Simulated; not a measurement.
**Single-point calculation of TaN (part 1 of 2)**

The run: single-point calculation of TaN (P-6m2, 32 atoms in the cell). Method and program: DFT PBE, scalar-relativistic, plane waves, PAW, no spin polarisation.

The structure derives from an entry of the Crystallography Open Database. It belongs to a series of runs on one base structure; here: the perfect crystal in a cell of 32 atoms. Figures and captions count atoms from 1; the log counts them from 0 in places.

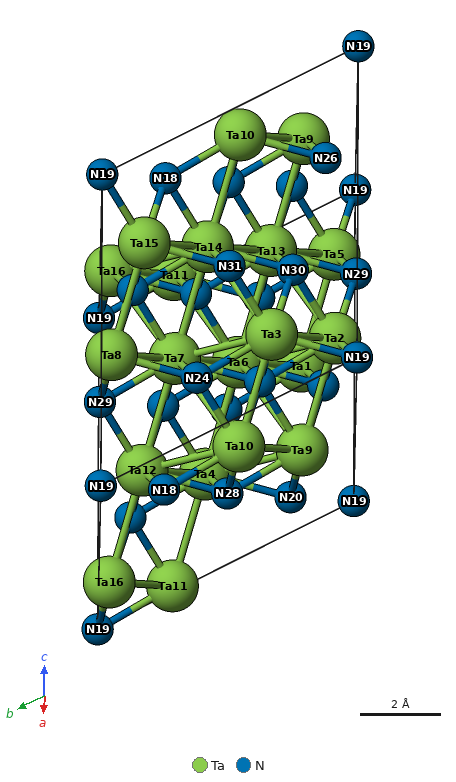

The structure as given in the input (ball-and-stick view of the cell of the calculation, seen at an oblique angle; atoms are numbered from 1 in the order of the input). An atom can appear more than once, as a periodic image.

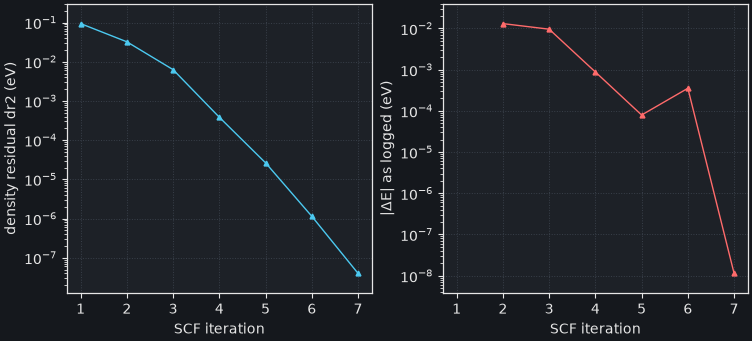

Convergence of the self-consistent field: density residual dr2 and size of the energy change against the SCF iteration. The residual falls at every step.

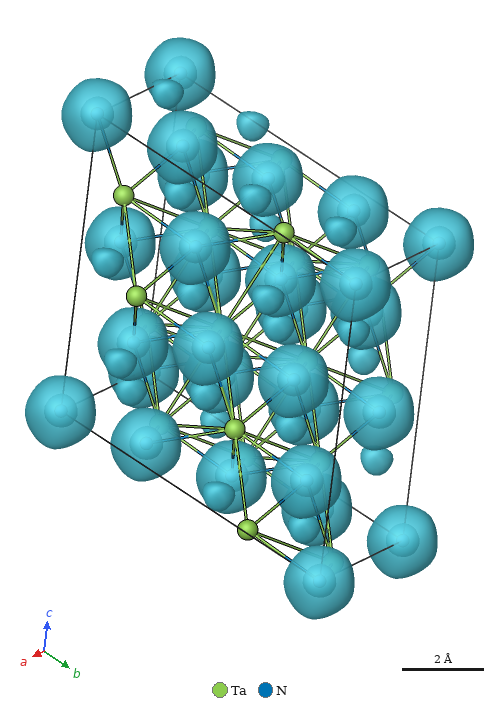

Isosurface of the electron localisation function at 0.65 (cyan), seen slightly off an axis. Only the valence region is drawn (cores and ρ < 0.01 e/Å³ removed). Sticks mark near contacts. The outline is the calculation cell. Values along the shortest contacts: Ta–N (2.24 Å): the ELF is about 0.20 at the midpoint (a polar contact without a shared pair, in a metal). Ta–Ta (2.90 Å): the ELF is about 0.25 at the midpoint; no shared electron pair. Core electrons are frozen (PAW), so the fields are smoothed inside the atomic spheres.

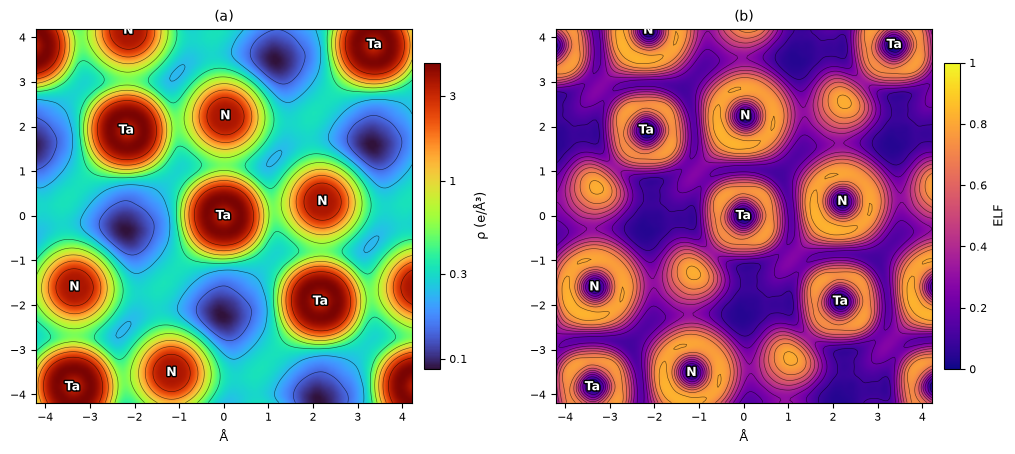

(a) valence charge density (pseudo); (b) electron localisation function on the (001) plane of the calculation cell. The section cuts through Ta and N sites. Ta–N (2.24 Å): the density is about 0.53 e/Å³ at the midpoint; the ELF is about 0.20 at the midpoint (no shared pair; the contact is polar). Ta–Ta (2.90 Å): ρ is about 0.29 e/Å³ halfway; the ELF is about 0.25 at the midpoint (no shared electron pair). Away from the nuclei the density in this plane falls to 0.09 e/Å³ at its lowest. The strong features right at Ta lie inside the PAW spheres (semicore, d or f shells) and say nothing about bonding.

The input that produced these results follows, with the program's output.

**Input file**
```yaml
crystal:
  lattice:
    - [4.4252770195, 2.5549348784, -5.7955432031]
    - [4.4252770195, 2.5549348784, 5.7955432031]
    - [-1.4750923398, -7.6648046353, 0.0]
  atoms:
    - { symbol: Ta, position: [0.9583333333, 0.2083333333, 0.5] }
    - { symbol: Ta, position: [0.3333333333, 0.0833333333, 0.25] }
    - { symbol: Ta, position: [0.0833333333, 0.3333333333, 0.25] }
    - { symbol: Ta, position: [0.8333333333, 0.5833333333, 0.25] }
    - { symbol: Ta, position: [0.8333333333, 0.0833333333, 0.75] }
    - { symbol: Ta, position: [0.7083333333, 0.4583333333, 0.5] }
    - { symbol: Ta, position: [0.4583333333, 0.7083333333, 0.5] }
    - { symbol: Ta, position: [0.2083333333, 0.9583333333, 0.5] }
    - { symbol: Ta, position: [0.4583333333, 0.2083333333, 0.0] }
    - { symbol: Ta, position: [0.2083333333, 0.4583333333, 0.0] }
    - { symbol: Ta, position: [0.9583333333, 0.7083333333, 0.0] }
    - { symbol: Ta, position: [0.5833333333, 0.8333333333, 0.25] }
    - { symbol: Ta, position: [0.5833333333, 0.3333333333, 0.75] }
    - { symbol: Ta, position: [0.3333333333, 0.5833333333, 0.75] }
    - { symbol: Ta, position: [0.0833333333, 0.8333333333, 0.75] }
    - { symbol: Ta, position: [0.7083333333, 0.9583333333, 0.0] }
    - { symbol: "N", position: [0.875, 0.875, 0.25] }
    - { symbol: "N", position: [0.25, 0.75, 0.0] }
    - { symbol: "N", position: [0.0, 0.0, 0.0] }
    - { symbol: "N", position: [0.75, 0.25, 0.0] }
    - { symbol: "N", position: [0.75, 0.75, 0.5] }
    - { symbol: "N", position: [0.625, 0.125, 0.25] }
    - { symbol: "N", position: [0.375, 0.375, 0.25] }
    - { symbol: "N", position: [0.125, 0.625, 0.25] }
    - { symbol: "N", position: [0.375, 0.875, 0.75] }
    - { symbol: "N", position: [0.125, 0.125, 0.75] }
    - { symbol: "N", position: [0.875, 0.375, 0.75] }
    - { symbol: "N", position: [0.5, 0.5, 0.0] }
    - { symbol: "N", position: [0.5, 0.0, 0.5] }
    - { symbol: "N", position: [0.25, 0.25, 0.5] }
    - { symbol: "N", position: [0.0, 0.5, 0.5] }
    - { symbol: "N", position: [0.625, 0.625, 0.75] }
basis:
  ecutwfc: 420
  xc_grid: 2
kpoints:
  mp_grid: { grid: [5, 5, 5], shift: [0.0, 0.0, 0.0] }
hamiltonian:
  xc: pbe
scf:
  occupations: { method: gaussian, width: 0.1 }
output:
  forces: true
  stress: true
  eigenvalues: true
  write_density: true
  write_potential: true
  elf: true
  volumetric_format: npy
```

Command:
```bash
dft run input.yaml --threads 4 --pin off --max-ram 10240MiB --backend cpu --events-out ev --progress --plain --runs-dir out
```

**What the program printed**
```
Engine: dft, aarch64-unknown-linux-gnu
Pseudopotentials: kind: paw
Pseudopotential: Ta, paw, valence charge 13, recommended cutoff 420 eV (normal), Ta.paw
Pseudopotential: N, paw, valence charge 5, recommended cutoff 420 eV (normal), N.paw
Functional definition: PBE
  parameter kappa = 0.804
  parameter beta = 0.06672455060314922
  exchange = pbe_x(kappa = kappa, mu = beta*pi^2/3)
  correlation = pbe_c(beta = beta)
Crystal: 32 atoms, lattice volume = 349.473 Å³
Basis set: ecut = 420 eV, 6825 PW (Γ), exchange–correlation on 108×108×108 points (8 copies of the dense FFT grid, shifted against one another)
Bands: 176, of which v1, the nominal top of the filled ones, is band 144 counted from 1 (143 counted from 0)
Symmetry: 64 space group operations
Space group: P-6m2 (ITA 187), of the structure as read, at distance tolerance 7.0e-5 Å
k-points: 27 of 125 (time reversal used)
Non-local potential: Ta, projectors of the file, l = 0: 3, l = 1: 2, l = 2: 2, l = 3: 1
Non-local potential: N, projectors of the file, l = 0: 2, l = 1: 2, l = 2: 1
PAW form: soft (Blöchl's): semilocal exchange-correlation on the pseudo side does not see the compensation charge
PAW one-centre angular grid: Ta, 590 points (default); XC on 64 Gauss nodes
PAW one-centre angular grid: N, 110 points (default); XC on 64 Gauss nodes
Initial density: superposition of atomic densities (neutral atoms: chi_scale 0, normalization atom), corrected by the library's trained network
Initial wavefunctions: pseudopotential atomic-orbital guess
Functional: x = pbe(κ = 0.804, μ = 0.2195149727645171), c = pbe(β = 0.06672455060314922)
SCF iter   1: F=—  HF=-165096.452901 eV  |F-HF|=—  |Δ(HF+E_count)|=         —  Δρ=7.89e-3  dr2=9.38e-2  ethr=1.77e-3  ⟨swp⟩=6.0  Hψ=18492  notcnv=0  defer=7
preconditioner: auto → Kerker (q_TF=auto, 2.642 Å⁻¹)  [metal: Δε(μ)=0.074 eV  Ē_g=9.649 eV  σ=0.100 eV  W_gap=0.38  n_scr=104 (ndim 8)  ℏωp=25.1 eV  f_vac=0.000  D(μ)=1.12/eV (n_scr^D=0)]
SCF iter   2: F=—  HF=-165096.466041 eV  |F-HF|=—  |Δ(HF+E_count)|=   1.31e-2  Δρ=4.57e-3  dr2=3.22e-2  ethr=3.26e-5  ⟨swp⟩=1.9  Hψ=5874  notcnv=0  defer=9
SCF iter   3: F=—  HF=-165096.475630 eV  |F-HF|=—  |Δ(HF+E_count)|=   9.59e-3  Δρ=1.30e-3  dr2=6.27e-3  ethr=1.12e-5  ⟨swp⟩=2.0  Hψ=5556  notcnv=0  defer=9
SCF iter   4: F=—  HF=-165096.474753 eV  |F-HF|=—  |Δ(HF+E_count)|=   8.77e-4  Δρ=3.98e-4  dr2=3.83e-4  ethr=2.18e-6  ⟨swp⟩=2.0  Hψ=6117  notcnv=0  defer=9
SCF iter   5: F=—  HF=-165096.474833 eV  |F-HF|=—  |Δ(HF+E_count)|=   7.93e-5  Δρ=9.28e-5  dr2=2.63e-5  ethr=1.33e-7  ⟨swp⟩=2.0  Hψ=5797  notcnv=0  defer=9
SCF iter   6: F=—  HF=-165096.474480 eV  |F-HF|=—  |Δ(HF+E_count)|=   3.53e-4  Δρ=1.82e-5  dr2=1.14e-6  ethr=9.12e-9  ⟨swp⟩=2.0  Hψ=6222  notcnv=0  defer=9
SCF iter   7: F=-165096.474480 eV  HF=-165096.474480 eV  |F-HF|=1.92e-8  |Δ(HF+E_count)|=   1.14e-8  Δρ=3.30e-6  dr2=3.99e-8  ethr=3.47e-11  ⟨swp⟩=13.8  Hψ=34171  notcnv=0
SCF 1 converged in 7 iterations: F = -165096.474480 eV  dr2 = 3.99e-8
  greatest PAW one-centre occupation: 0.999 electrons in one spin orbital (limit 2), on the Ta atom at site 15 (counted from 0), in its partial waves of l = 0
SCF converged after 7 iterations
Free energy (F): -165096.474480 eV
Harris-Foulkes:  -165096.474480 eV  (|F-HF|=1.92e-8)
Internal energy: -165096.469002 eV  (E = F + TS)
E sigma→0 (E₀):  -165096.471741 eV
Entropy (-TS):   -0.005478 eV (-0.171 meV/atom)
Fermi energy:    19.969271 eV
--- Per-component energies (eV) ---
  E_band       = -913.282941
  E_kinetic    = 7980.369269
  E_local      = -9791.539199  (includes V_loc(G=0)·N_el)
  E_nonlocal   = 953.227384
  E_hartree    = 3290.343139
  E_xc         = -4477.189907
  E_vxc        = -4515.259456  (∫ρ·V_xc dr)
  E_paw        = -136385.893142  (= ΣΔE_a)
  E_vpaw       = -2120.764530  (= ΣTr[D̂ρ^β])
  E_aug_tail   = 0.003361  (compensation charges beyond the density's cutoff)
  E_ewald      = -26665.789907
  E_smearing   = -0.005478  (= −TS)
  E_closure    = 0.000000  (closes the sum)
  Σ components = -165096.474480   (vs F -165096.474480, Δ=0.00e0)
--- Forces (eV/Å), atoms counted from 1 ---
  atom   1  Ta    -0.00006232    -0.00003598    -0.00000000
  atom   2  Ta    -0.00006232    -0.00003598     0.00000000
  atom   3  Ta    -0.00006232    -0.00003598     0.00000000
  atom   4  Ta    -0.00006232    -0.00003598     0.00000000
  atom   5  Ta    -0.00006232    -0.00003598    -0.00000000
  atom   6  Ta    -0.00006232    -0.00003598    -0.00000000
  atom   7  Ta    -0.00006232    -0.00003598    -0.00000000
  atom   8  Ta    -0.00006232    -0.00003598     0.00000000
  atom   9  Ta    -0.00006232    -0.00003598     0.00000000
  atom  10  Ta    -0.00006232    -0.00003598     0.00000000
  atom  11  Ta    -0.00006232    -0.00003598     0.00000000
  atom  12  Ta    -0.00006232    -0.00003598    -0.00000000
  atom  13  Ta    -0.00006232    -0.00003598    -0.00000000
  atom  14  Ta    -0.00006232    -0.00003598     0.00000000
  atom  15  Ta    -0.00006232    -0.00003598     0.00000000
  atom  16  Ta    -0.00006232    -0.00003598    -0.00000000
  atom  17  N      0.00006233     0.00003599    -0.00000000
  atom  18  N      0.00006233     0.00003599    -0.00000000
  atom  19  N      0.00006233     0.00003599    -0.00000000
  atom  20  N      0.00006233     0.00003599    -0.00000000
  atom  21  N      0.00006233     0.00003599    -0.00000000
  atom  22  N      0.00006233     0.00003599    -0.00000000
  atom  23  N      0.00006233     0.00003599    -0.00000000
  atom  24  N      0.00006233     0.00003599    -0.00000000
  atom  25  N      0.00006233     0.00003599    -0.00000000
  atom  26  N      0.00006233     0.00003599    -0.00000000
  atom  27  N      0.00006233     0.00003599    -0.00000000
  atom  28  N      0.00006233     0.00003599    -0.00000000
  atom  29  N      0.00006233     0.00003599    -0.00000000
  atom  30  N      0.00006233     0.00003599    -0.00000000
  atom  31  N      0.00006233     0.00003599    -0.00000000
  atom  32  N      0.00006233     0.00003599     0.00000000
  max |Σ_I F_I| component: 2.66e-7 eV/Å
--- Stress (GPa, compression-positive) ---
        0.014671       0.004069      -0.000000
        0.004069       0.009972      -0.000000
        0.000000       0.000000      -0.025557
  P = ⅓ Tr σ = -0.0003 GPa (-0.003 kbar)
--- Band table (eV; the first three rows and the last of 27) ---
```

Run time: a run of the PBE single point behind this (32 atoms in its input) took 81 s of wall time on 4 threads of Arm Neoverse V1, with a peak memory of 2.1 GiB. The host was shared with other jobs. The program was a development build.
